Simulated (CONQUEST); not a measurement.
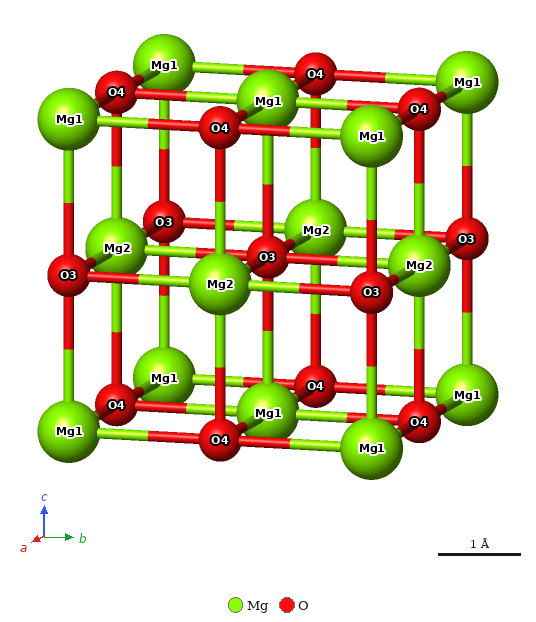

Fig. 1: The structure (ball-and-stick view of the cell 2 times as large as that of the calculation, set on its symmetry axes, seen slightly off an axis; atoms are numbered from 1 in the order of the input). Near neighbours in the crystal (not all of them lie inside the picture): Mg has 6 O at 1.95 Å; O has 6 Mg at 1.95 Å.

# Density-of-states run, with input and output: MgO

- system: MgO (Fm-3m, 4 atoms in the cell)
- method: Kohn-Sham DFT of a periodic cell, PBEsol, PseudoDojo NC PBEsol, no spin polarisation (CONQUEST 1.3)

The structure derives from a Materials Project entry. It belongs to a series of runs on one base structure; here: volume scaled by 0.8.

### Log
```
Simulation cell dimensions:     2.7530 A  x     2.7530 A  x     3.8934 A

      Atomic coordinates (A )
         Atom         X         Y         Z  Species
            1    0.0000    0.0000    0.0000        1
            2    2.6012    2.6012    3.6787        1
            3    0.0000    0.0000    3.6787        2
            4    2.6012    2.6012    0.0000        2

         Monkhorst-Pack mesh:   6 x   6 x   5 gamma-centred
        This calculation includes non-local pseudopotentials,
         with a maximum core radius of      9.03060065

    Job title: MgO
    Job to be run: static calculation

    Ground state search:
      Support functions represented with PAO basis
      1:1 PAO to SF mapping
      Non-spin-polarised electrons
      Solving for the K matrix using diagonalisation
      Using Fermi-Dirac smearing

    Integration grid size:     32 x   32 x   40

    Integration grid spacing:  0.086 A  x 0.086 A  x 0.097 A

    Number of species:  2
    --------------------------------------------------------
    |   #  mass (au)  Charge (e)  SF Rad (A )  NSF  Label  |
    --------------------------------------------------------
    |   1     24.310      10.000        4.964    9  Mg     |
    |   2     16.000       6.000        2.725   13  O      |
    --------------------------------------------------------
          SCF tolerance:                 0.00000100
          SCF iterations:               100

    LibXC version:  6. 2. 2
    Using the GGA functional Perdew, Burke & Ernzerhof SOL
    Using the GGA functional Perdew, Burke & Ernzerhof SOL

           radial cut-off to be used is taken to be max PAO cut-off radius for this species:    9.030601

           greatest ang. mom. for making density from PAOs:  1

           radial cut-off to be used is taken to be max PAO cut-off radius for this species:    4.856058

           greatest ang. mom. for making density from PAOs:  2
    Minimum blocs/proc is      640. Maximum blocs/proc is      640
    set_atom_dens: In set_atomic_density, electrons :      32.000000000000
 matrix_size & matrix_size_padH =           44          44

    Screened ion int: energy:    -113.625826331528 Ha

    new_SC_potl: Starting.  Tolerance:  0.10000E-05

    PulayMixSC: Starting Pulay mixing, A_up =  0.500 A_dn =  0.500
    PulayMixSC: Spin non-polarised calculation.
          Harris-Foulkes Energy            :      -151.831789799451826 Ha
          (TS=0 as O(N) or entropic contribution is negligible)
          DFT Total Energy                 :      -151.584900898219360 Ha
          Total number of electrons        :        32.000000000000412
    PulayMixSC: Pulay iteration     1 residual:              0.81509E-02
          Harris-Foulkes Energy            :      -151.730303539814543 Ha
          (TS=0 as O(N) or entropic contribution is negligible)
          DFT Total Energy                 :      -151.718030674376791 Ha
          Total number of electrons        :        31.999991391380977
    PulayMixSC: Pulay iteration     2 residual:              0.31456E-02
          Harris-Foulkes Energy            :      -151.725078825894229 Ha
          (TS=0 as O(N) or entropic contribution is negligible)
          DFT Total Energy                 :      -151.724601127680870 Ha
          Total number of electrons        :        31.999980501216921
    PulayMixSC: Pulay iteration     3 residual:              0.11430E-02
          Harris-Foulkes Energy            :      -151.724667812550763 Ha
          (TS=0 as O(N) or entropic contribution is negligible)
          DFT Total Energy                 :      -151.724661362874087 Ha
          Total number of electrons        :        31.999965912032927
    PulayMixSC: Pulay iteration     4 residual:              0.57025E-04
          Harris-Foulkes Energy            :      -151.724662714087714 Ha
          (TS=0 as O(N) or entropic contribution is negligible)
          DFT Total Energy                 :      -151.724662405560707 Ha
          Total number of electrons        :        31.999965983263081
    PulayMixSC: Pulay iteration     5 residual:              0.12480E-04
          Harris-Foulkes Energy            :      -151.724662576486423 Ha
          (TS=0 as O(N) or entropic contribution is negligible)
          DFT Total Energy                 :      -151.724662576465050 Ha
          Total number of electrons        :        31.999965816608672
    PulayMixSC: Pulay iteration     6 residual:              0.39069E-06
    PulayMixSC: Reached SCF tolerance of  0.39069E-06 after      6 iterations
      | Number of electrons      =        31.999966
      |* band energy as 2Tr[K.H] =       -43.931883967467130 Ha
      |  screened ion-ion energy =      -113.625826331528060 Ha
      |  Ha correction           =        -0.161258629986840 Ha
      |  XC correction           =         5.994302918417118 Ha
      |* Harris-Foulkes energy   =      -151.724662576486423 Ha
      |* DFT total energy        =      -151.724662576465050 Ha
      |  estimated accuracy      =        -0.000000000021373 Ha
    get_E_and_F: Change in energy during last step of electronic optimisation:  0.13760E-06

    BIBLIOGRAPHY: Please consider citing the following references in the conquest.bib file

    CONQUEST:         Bowler2002pt, Miyazaki2004, Nakata2020
    Basis:            Bowler2019
    DM:               Bowler:2006xr
    Pseudopotentials: Hamann2013, Bowler2019
    XC references from LibXC:
```

### File coords.dat
```
    2.7530264190     0.0000000000     0.0000000000
    0.0000000000     2.7530264190     0.0000000000
    0.0000000000     0.0000000000     3.8933672990
4
  0.0000000000   0.0000000000   0.0000000000 1 T T T
  1.3765132095   1.3765132095   1.9466836495 1 T T T
  0.0000000000   0.0000000000   1.9466836495 2 T T T
  1.3765132095   1.3765132095   0.0000000000 2 T T T
```

### File PostProcessCQ.log
```
CONQUEST charge density conversion and STM image simulation

D. R. Bowler (UCL) and A. Nakata (NIMS)

  Creating projected density of states (pDOS); also generating DOS

  Calculating density of states (DOS)
    Reading k-points from eigenvalues file, not setting from input file
    Fermi level:     -0.20438 Ha   (=    -5.561 eV)
  Reading bands between   -0.100E+13Ha and    0.100E+13Ha
  Bands     1 to    44 were written out by CONQUEST
  DOS lower limit set by user:     -0.65440 Ha
  DOS upper limit set by user:      0.14560 Ha
  Sigma set by user:     0.005000 Ha
  Dividing DOS into   401 bins of width     0.002100 Ha
 iDOS_low is    10.000000018000279
  DOS between      -0.674 Ha and Ef integrates to       12.000 electrons
  DOS between      -0.674 Ha and       0.166 Ha integrates to       17.898 electrons

  Calculating projected density of states (DOS)
    Resolving in l
    Producing pDOS for all atoms in cell
  Opening block file: hilbert_make_blk.dat
  Original run on        1 processors
  Results of integrating pDOS between      -0.674 and       0.166 Ha (electrons per atom).
       Atom       Total        l=0        l=1        l=2
          1       0.593      0.254      0.339      0.000
          2       0.593      0.254      0.339      0.000
          3       5.407      0.021      5.371      0.015
          4       5.407      0.021      5.371      0.015
  Integrated pDOS:      12.000 electrons
```

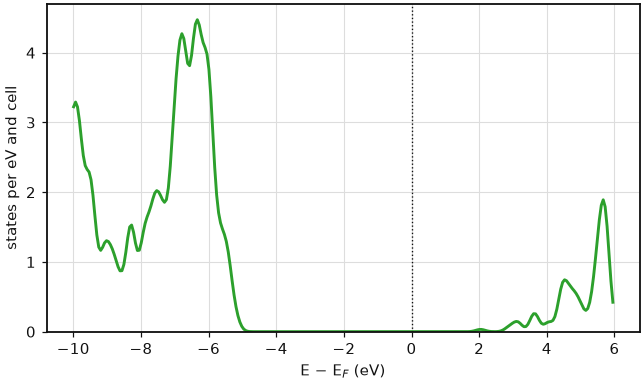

Fig. 2: Density of states from the levels on the mesh of the run, whose fine structure reflects that mesh, with energies from the Fermi level of the run. At the top of the window the curve may fall because the computed bands end.

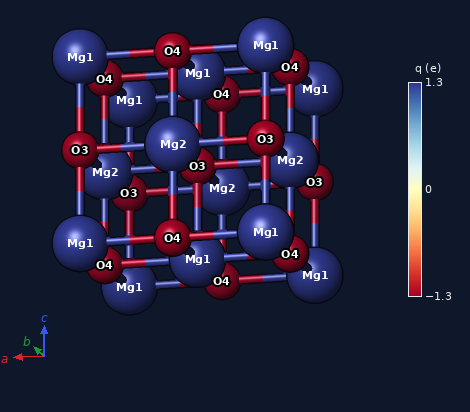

Fig. 3: Mulliken charges, as the colour of each atom (ball-and-stick view of the cell 2 times as large as that of the calculation, set on its symmetry axes, seen at an oblique angle; atoms are numbered from 1 in the order of the input). By element: Mg +1.27 and O −1.27 e.

The run was set up as follows.

### Input
```
IO.Title MgO
IO.Coordinates coords.dat
IO.FractionalAtomicCoords F
IO.Iprint 2
IO.Iprint_init 1
General.NumberOfSpecies 2
General.PseudopotentialType hamann
General.DistanceUnits A
AtomMove.TypeOfRun static
AtomMove.FullStress T
Grid.GridCutoff 120
DM.SolutionMethod diagon
Diag.MPMesh T
Diag.GammaCentred T
Diag.MPMeshX 6
Diag.MPMeshY 6
Diag.MPMeshZ 5
Diag.kT 0.00183747
minE.SCTolerance 1e-6
SC.MaxIters 100
IO.AtomChargeOutput T
IO.writeDOS T
IO.write_proj_DOS T
IO.DumpChargeDensity T
IO.DumpTotPot T
%block ChemicalSpeciesLabel
1 24.310 Mg
2 16.000 O
%endblock
```

Run as:
```bash
Conquest, then PostProcessCQ with the Process lines added to Conquest_input
```

### Summary

| quantity | value |
| --- | --- |
| outcome | converged |
| space group (tolerance 0.01 Å) | Fm-3m (225) |
| electrons treated | 32 |
| free energy | −4128.6384 eV |
| Fermi energy of the self-consistent step | −5.561 eV |
| gap on the k-point mesh | 7.22 eV |
| hardware | 1 thread of AMD EPYC (Zen 5), 16 GiB of memory available, shared host |
| wall time | 42 s |
| peak memory | 0.54 GiB |

Points of doubt noted for this run: output prints bohr positions as angstrom.
